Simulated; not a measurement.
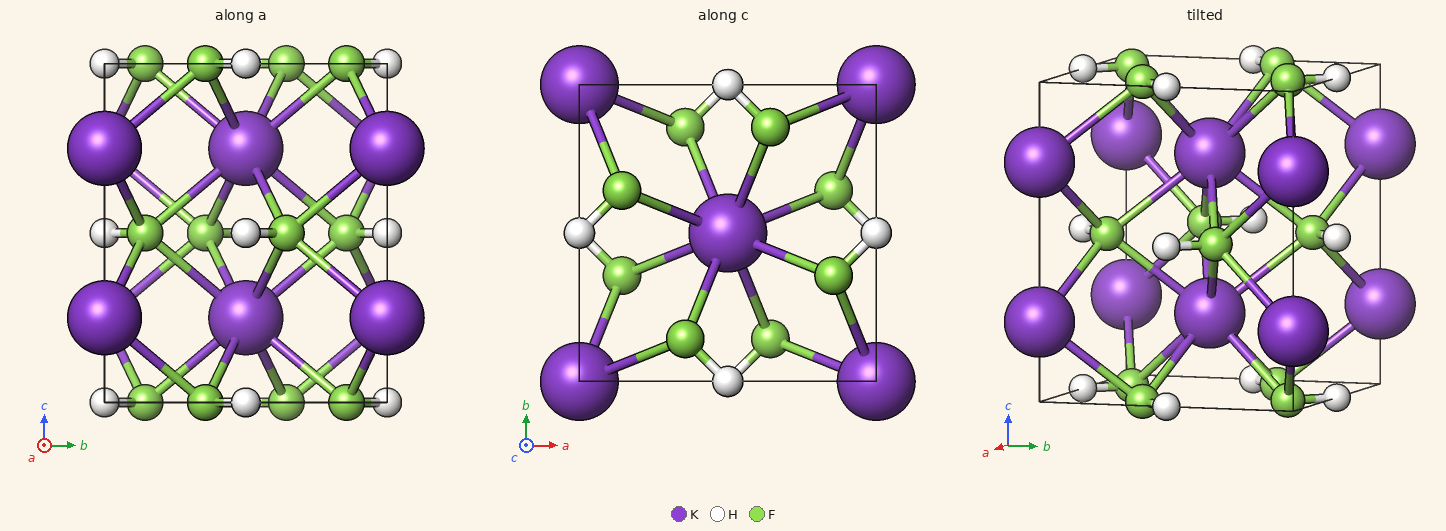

Ball-and-stick model, viewed along the a axis, along the c axis and slightly off an axis. Thin lines show the conventional unit cell, with boundary atoms drawn in all their periodic places.

The cell is given by a = 5.61 Å, b = 5.61 Å, c = 6.73 Å, α = 90.00°, β = 90.00°, γ = 90.00°.

Q: Determine the stoichiometry.

A: KHF2. The cell holds 4 K, 4 H, 8 F, counting shared atoms by their share.

Q: Give the crystal system and centring.

A: Body-centred tetragonal.

Q: Determine the space group.

A: I4/mcm (No. 140), with K on 4a, H on 4d and F on 8h.

The structure comes from a structure as deposited in the Crystallography Open Database. Earlier steps of the study may have refined or changed the cell and positions. It was the input of a calculation with the program.

Run time: the PBE0 single point behind this (8 atoms in its input) took 30 s on one NVIDIA H100 GPU, with 2 threads of AMD EPYC 7R13 (Zen 3). The host was shared, so the time is rough. The program was a development build.
